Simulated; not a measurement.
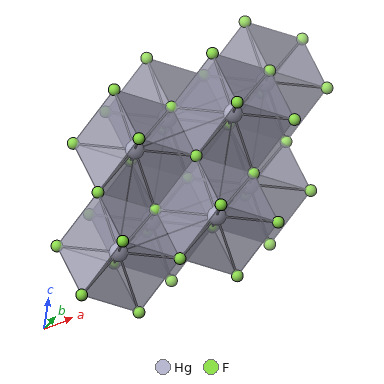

System: HgF₂, space group Fm-3m (No. 225). The picture shows the cell.

The given structure:
```yaml
crystal:
  lattice:
    - [0.00000, 2.77000, 2.77000]
    - [2.77000, 0.00000, 2.77000]
    - [2.77000, 2.77000, 0.00000]
  atoms:
    - { symbol: Hg, position: [0.00000, 0.00000, 0.00000] }
    - { symbol: F, position: [0.75000, 0.75000, 0.75000] }
    - { symbol: F, position: [0.25000, 0.25000, 0.25000] }
```

Method: Born effective charges by linear response at the zone centre, in units of the proton charge, Cartesian axes of the given cell; plane-wave DFT, no spin polarisation. Level: PBE.

```tsv
setting	value
k mesh	8×8×8
occupations	fixed
potentials	built-in PAW
wave cutoff	420 eV
density cutoff	1680 eV
program settings	xc grid level 2, xc grid task field_response
```

Describe the result: the mean Born effective charge of each atom. The cases: Hg; F 1; F 2.

The largest in size is that of Hg, 2.73 e, and the charges add up to 0.00 e. The charges are isotropic.

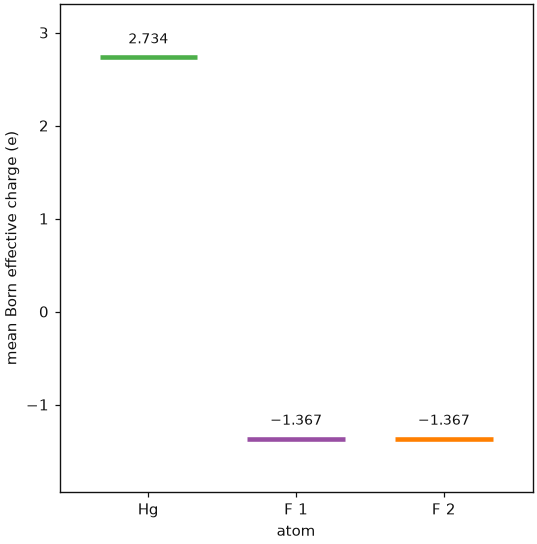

Limits of the calculation: spin-orbit coupling left out, heavy elements.

The run behind this (3 atoms in its input) took 23 s on 2 threads of Intel Xeon Platinum 8488C (Sapphire Rapids), with a peak memory of 0.58 GiB. The command was `dft run input.yaml --threads 2 --pin off --max-ram 5632MiB --backend cpu --events-out ev --progress --plain --runs-dir out`. The host was shared, so the time is rough. The program was a development build.
